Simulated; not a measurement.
Cu

```yaml
crystal:
  lattice:
    - [1.20468, 2.13946, -0.04162]
    - [2.47440, -0.03754, -0.01320]
    - [0.04308, 0.13199, -8.35115]
  atoms:
    - { symbol: Cu, position: [0.99009, 0.00312, 0.00063] }
    - { symbol: Cu, position: [0.67537, 0.64666, 0.75342] }
    - { symbol: Cu, position: [0.98643, 0.98841, 0.50353] }
    - { symbol: Cu, position: [0.33589, 0.33823, 0.24111] }
```

Space group P1; a cell that goes back to a database of computed crystals (as listed there, or changed since), not necessarily the ambient phase; computed without spin polarisation.

Method: DFT PBE, plane waves, PAW.

What can the converged valence pseudo-density and electron localisation function tell about the bonding?

Cu–Cu (2.46 Å): ρ is about 0.32 e/Å³ halfway; the ELF is about 0.20 at the midpoint (no shared electron pair shows on this line).
Cu–Cu (2.52 Å): ρ is about 0.31 e/Å³ halfway; the ELF is about 0.20 at the midpoint (no shared electron pair shows on this line).

Does the calculation make it a metal, or give it a gap?

It is metallic or semimetallic at this level of theory: no gap opens.

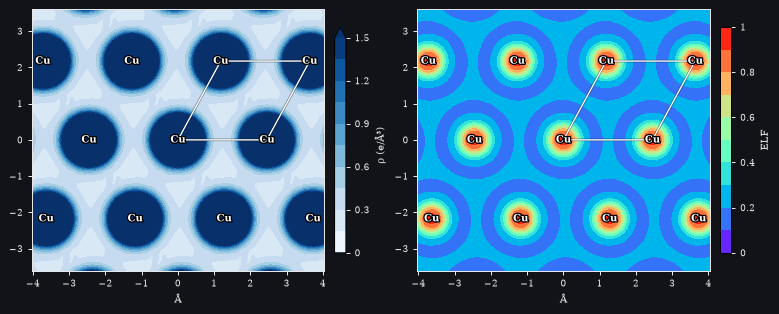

Computed valence pseudo-density and electron localisation function on the (001) plane of the conventional cell, in this order. 

In a PAW calculation such maps are meaningful between the atoms, not at the nuclei.

Timing: the run behind this (4 atoms in its input) took 14 s (wall time) on one thread of Arm Neoverse V1. The host was shared, so the time is rough. The program was a development build.
